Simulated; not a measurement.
A series of calculations on TaRu

**1. Relaxation**

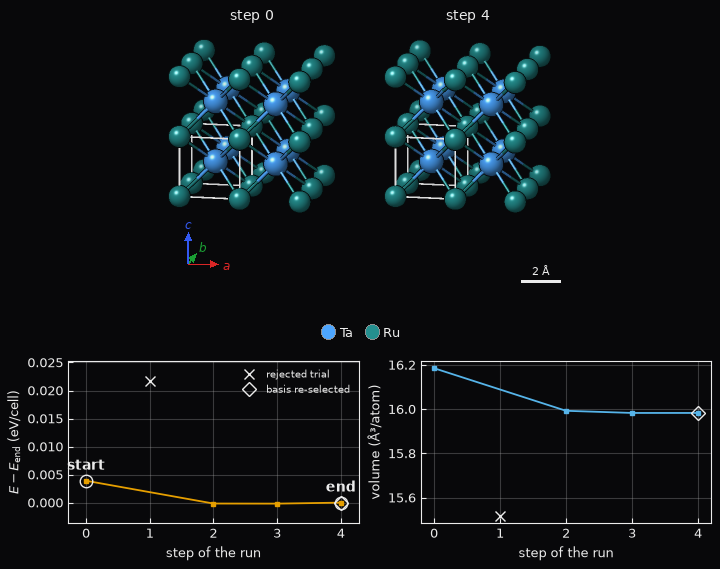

First and last geometry of a relaxation of a crystal of TaRu (set up in Pm-3m), with the history of the run. A ball-and-stick model of the cell of the calculation, repeated 2 × 2 × 2 with one cell outlined, seen slightly off an axis.

These are results of DFT PBE, scalar-relativistic, plane waves, PAW, not measurements.

The input:
```yaml
crystal:
  lattice:
    - [3.187, 0.0, 0.0]
    - [0.0, 3.187, 0.0]
    - [0.0, 0.0, 3.187]
  atoms:
    - { symbol: Ta, position: [0.5, 0.5, 0.5] }
    - { symbol: Ru, position: [0.0, 0.0, 0.0] }
basis:
  ecutwfc: 420
kpoints:
  mp_grid: { grid: [14, 14, 14] }
hamiltonian:
  xc: pbe
scf:
  occupations: { method: gaussian, width: 0.1 }
output:
  forces: true
  stress: true
  eigenvalues: true
relax:
  adjacent_minimum: "off"
  f_tol: 0.005
  max_steps: 80
  cell: { stress_tol: 0.05 }
```

Command:
```bash
dft run input.yaml --threads 4 --pin off --max-ram 11264MiB --backend cpu --events-out ev --progress --plain --runs-dir out
```

Read the history and describe the run.

Answer. It converged. The energy falls by 3.9 meV per cell of the calculation in 2 accepted moves (4 points after the start). All forces vanish by symmetry, so only the cell relaxes. The pressure goes from −3.07 to 0.00 GPa. The line search rejected the trial step at point 1 of the run, counted from 0. At 1 point the geometry stayed and the basis and grid were re-selected for the new cell (energy shift of 0.2 meV per cell of the calculation at most each time). No atom moves by more than 0.005 Å relative to the cell. Cell: a = b = c 3.187 → 3.174 Å (−0.4 %). Volume −1.2 %. Near-neighbour distances that change, for instance: Ta1–Ta1 3.187 → 3.174 Å, Ta1–Ru2 2.760 → 2.748 Å. The space group stays Pm-3m (No. 221). The run took 6.3 s on 4 threads of Intel(R) Xeon(R) Platinum 8259CL CPU @ 2.50GHz (Skylake/Cascade Lake), with other jobs on the host, peak memory 0.43 GiB.

**2. Relaxation**

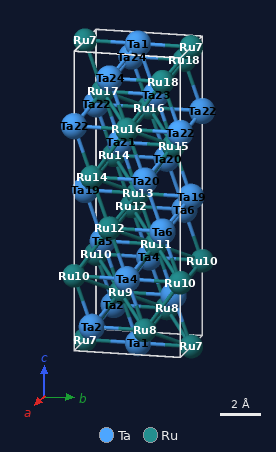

This is the input geometry for a relaxation of an interface cell of composition TaRu. The picture is a ball-and-stick view of the cell of the calculation (origin shifted), seen slightly off an axis.

Case: antiphase boundary on (2 1 1), species swapped.

Level of theory: DFT PBE, scalar-relativistic, plane waves, PAW.

The input:
```yaml
crystal:
  lattice:
    - [4.4882421071, 0.0, 0.0]
    - [0.0, 5.4969515022, 0.0]
    - [0.0, 0.0, 15.5477267323]
  atoms:
    - { symbol: Ta, position: [0.0, 0.5, 0.0] }
    - { symbol: Ta, position: [0.5, 0.1666666667, 0.0833333333] }
    - { symbol: Ta, position: [0.0, 0.8333333333, 0.1666666667] }
    - { symbol: Ta, position: [0.5, 0.5, 0.25] }
    - { symbol: Ta, position: [0.0, 0.1666666667, 0.3333333333] }
    - { symbol: Ta, position: [0.5, 0.8333333333, 0.4166666667] }
    - { symbol: Ru, position: [0.0, 0.0, 0.0] }
    - { symbol: Ru, position: [0.5, 0.6666666667, 0.0833333333] }
    - { symbol: Ru, position: [0.0, 0.3333333333, 0.1666666667] }
    - { symbol: Ru, position: [0.5, 0.0, 0.25] }
    - { symbol: Ru, position: [0.0, 0.6666666667, 0.3333333333] }
    - { symbol: Ru, position: [0.5, 0.3333333333, 0.4166666667] }
    - { symbol: Ru, position: [0.0, 0.5, 0.5] }
    - { symbol: Ru, position: [0.5, 0.1666666667, 0.5833333333] }
    - { symbol: Ru, position: [0.0, 0.8333333333, 0.6666666667] }
    - { symbol: Ru, position: [0.5, 0.5, 0.75] }
    - { symbol: Ru, position: [0.0, 0.1666666667, 0.8333333333] }
    - { symbol: Ru, position: [0.5, 0.8333333333, 0.9166666667] }
    - { symbol: Ta, position: [0.0, 1.0, 0.5] }
    - { symbol: Ta, position: [0.5, 0.6666666667, 0.5833333333] }
    - { symbol: Ta, position: [0.0, 0.3333333333, 0.6666666667] }
    - { symbol: Ta, position: [0.5, 0.0, 0.75] }
    - { symbol: Ta, position: [0.0, 0.6666666667, 0.8333333333] }
    - { symbol: Ta, position: [0.5, 0.3333333333, 0.9166666667] }
basis:
  ecutwfc: 420
kpoints:
  mp_grid: { grid: [8, 6, 3] }
hamiltonian:
  xc: pbe
scf:
  occupations: { method: gaussian, width: 0.1 }
output:
  forces: true
  stress: true
  eigenvalues: true
  populations: true
  write_density: true
  write_potential: true
  elf: true
  volumetric_format: npy
relax:
  adjacent_minimum: "off"
  f_tol: 0.02
  max_steps: 45
  cell: { fix: [a, b, alpha, beta, gamma], stress_tol: 0.1 }
```

Launched with:
```bash
dft run input.yaml --threads 4 --pin off --max-ram 11264MiB --backend cpu --events-out ev --progress --plain --runs-dir out
```

**Predict the outcome.**

Over 5 accepted moves (7 points after the start) the energy falls by 1.684 eV per cell of the calculation. Largest force component: 2.1 eV/Å at the start, 0.0057 eV/Å at the end. The pressure goes from 0.70 to −0.80 GPa. The line search rejected the trial step at point 3 of the run, counted from 0. The SCF was repeated once at an unchanged geometry on a basis and grid sized afresh for the cell, which shifted the energy by 3.1 meV per cell of the calculation at most. The largest moves relative to the cell, 0.26 Å, are those of Ru7, Ru12, Ru13 and Ru18. Ru13 goes along +c. Largest moves by element: Ru 0.26 Å, Ta 0.08 Å. Cell: a unchanged at 4.488 Å, b unchanged at 5.497 Å, c 15.548 → 15.825 Å (+1.8 %). Volume +1.8 %. Some distances before and after: Ru11–Ru13 2.748 → 3.176 Å, Ru12–Ru13 2.748 → 3.031 Å, Ru13–Ta21 2.748 → 2.548 Å, Ru13–Ta20 2.748 → 2.607 Å. The run took 10 min on 4 threads of Intel(R) Xeon(R) Platinum 8259CL CPU @ 2.50GHz (Skylake/Cascade Lake), on a shared host, peak memory 3.7 GiB.

After the run, drawn alike:

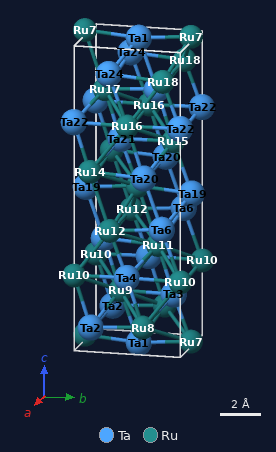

**3. Scan**

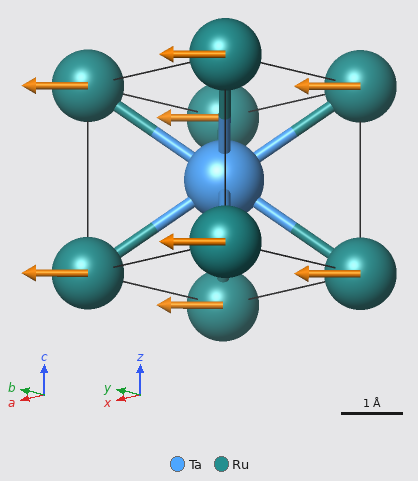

A scan of crystalline TaRu (Pm-3m): the whole Ru sublattice is shifted rigidly, along Cartesian [1 1 0], all else fixed. The picture shows the reference cell. The orange arrows give the direction of positive displacement. Style: ball-and-stick. Shown: the cell of the calculation, from a free direction.

All numbers below come from an electronic-structure code, DFT r2SCAN, scalar-relativistic, plane waves, PAW. Set-up: plane-wave cutoff 500 eV; k-point mesh 16 × 16 × 16; occupations gaussian; smearing width 0.15 eV; no spin polarisation. Energies (free energies at the smearing named) are counted from the cell as listed in its source, which wasn't relaxed.

The input:
```yaml
crystal:
  lattice:
    - [3.187, 0.0, 0.0]
    - [0.0, 3.187, 0.0]
    - [0.0, 0.0, 3.187]
  atoms:
    - { symbol: Ta, position: [0.5, 0.5, 0.5] }
    - { symbol: Ru, position: [0.0, 0.0, 0.0] }
basis:
  ecutwfc: 500
kpoints:
  mp_grid: { grid: [16, 16, 16] }
hamiltonian:
  xc: r2scan
scf:
  occupations: { method: gaussian, width: 0.15 }
output:
  forces: true
  stress: true
  eigenvalues: true
```

Run as
```bash
dft run input.yaml --threads 1 --pin off --max-ram 2560MiB --backend cpu --events-out ev --progress --plain --runs-dir out
```

**What energies does the calculation give (the displacement: −0.3000, −0.2250, −0.1500, −0.0750, 0.0000, 0.0375, 0.0750, 0.1125, 0.1500, 0.1875, 0.2250, 0.2625, 0.3000 Å)?**

| displacement (Å) | E − E(ref) (meV/cell) |
| --- | --- |
| −0.3000 | 217.5 |
| −0.2250 | 111.2 |
| −0.1500 | 45.7 |
| −0.0750 | 10.9 |
| 0.0000 | 0.0 |
| 0.0375 | 2.7 |
| 0.0750 | 10.9 |
| 0.1125 | 25.0 |
| 0.1500 | 45.7 |
| 0.1875 | 74.0 |
| 0.2250 | 111.2 |
| 0.2625 | 158.6 |
| 0.3000 | 217.5 |

Points that are alike by symmetry were computed once.

Of the computed points the lowest is at the displacement 0.00 Å, 0.0 meV/cell. At the ends of the scan the energy is 217.5 meV/cell (−0.30 Å) and 217.5 meV/cell (0.30 Å). A fit over the points gives a curvature at zero of about 3.9 eV/Å² per cell. The well is symmetric. At the highest point the shortest interatomic distance is 2.52 Å, against 2.76 Å in the reference. The distortion takes the space group from Pm-3m to Amm2.

The computed profile (hollow markers are points alike by symmetry):

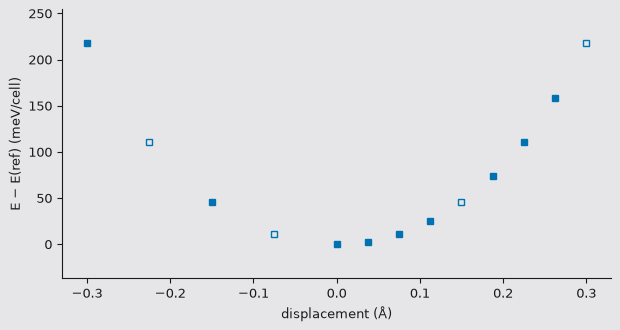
